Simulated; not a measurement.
```xyz
25
Lattice="-6.5673 6.5673 0.0000 0.0000 6.5673 -6.5673 -6.5673 0.0000 -6.5673" Properties=species:S:1:pos:R:3 pbc="T T T"
Na   -1.5562    5.0113   -5.0157
Na   -1.5570    1.5535   -1.5574
Na   -4.9218    4.9164   -8.2194
Na   -5.0172    1.5505   -5.0180
Na   -4.9204    8.2144   -4.9211
Na   -5.0145    5.0109   -1.5570
Na   -8.2186    8.2131   -8.2194
Na   -8.2187    4.9164   -4.9224
Na   -5.0157    8.1194   -8.1221
Na   -5.0161    5.0136   -5.0169
Na   -8.2185    8.2142  -11.4889
Na   -8.1262    5.0086   -8.1266
Na   -8.2179   11.4844   -8.2188
Na   -8.1214    8.1190   -5.0167
Na  -11.4880   11.4838  -11.4887
Na  -11.4882    8.2140   -8.2192
S    -3.2864    3.2814   -6.4722
S    -3.2864    0.0963   -3.2873
S    -0.0986    3.2812   -3.2876
S    -6.5701   13.1322   -6.5711
S    -6.5709    6.5642   -6.5717
S    -6.4714    3.2813   -3.2872
S    -3.2867    6.4688   -3.2876
S    -3.2867    3.2811   -0.0988
Na   -3.2926    3.2762   -3.2945
```

Computed with DFT PBE, scalar-relativistic, plane waves, PAW.

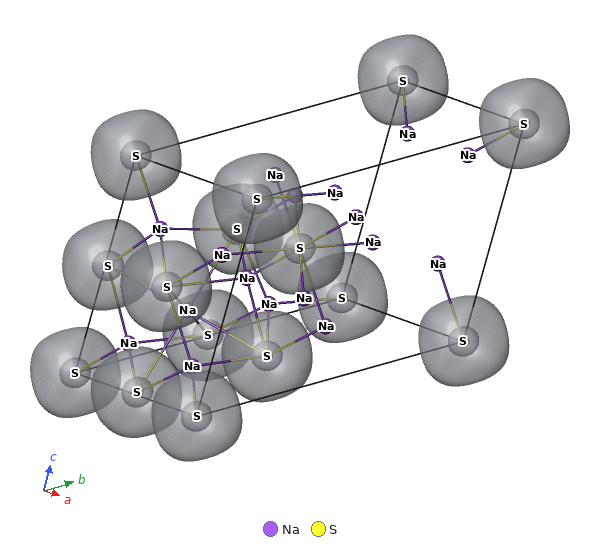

Na₁₇S₈ (cell charge +1, with a compensating background) (cell with a defect). Isosurface of the electron localisation function at 0.65 (grey), seen slightly off an axis. Core shells and regions of very low density are left out. Sticks mark near contacts.

In a PAW calculation such maps are meaningful between the atoms, not at the nuclei.

### What do the ELF domains correspond to?

At this value the surface marks out eight regions wrapped around S (the valence shell of each), counted in one cell of 25 atoms. Any copies at cell faces, edges or corners count once. Profiles from the grid: Na–S (2.69 Å): the ELF peaks at about 0.85 in the valence shell of S, 0.9 Å from its nucleus, and falls to about 0 next to Na; a closed-shell, largely ionic contact. Na–S (2.85 Å): the ELF peaks at about 0.85 in the valence shell of S, 0.9 Å from its nucleus, and falls to about 0 next to Na (a largely ionic contact).

### Metal or insulator at this level of theory?

It is gapped, with a Kohn–Sham gap of 2.4 eV at the computed k-points, an upper bound to the gap of this method.

The PBE relaxation behind this (25 atoms in its input) took 41 s of wall time on 4 threads of Arm Neoverse V1, with a peak memory of 1.7 GiB. Command: `dft run input.yaml --threads 4 --pin off --max-ram 8192MiB --backend cpu --events-out ev --progress --plain --runs-dir out`. The host was shared with other jobs. The program was a development build.
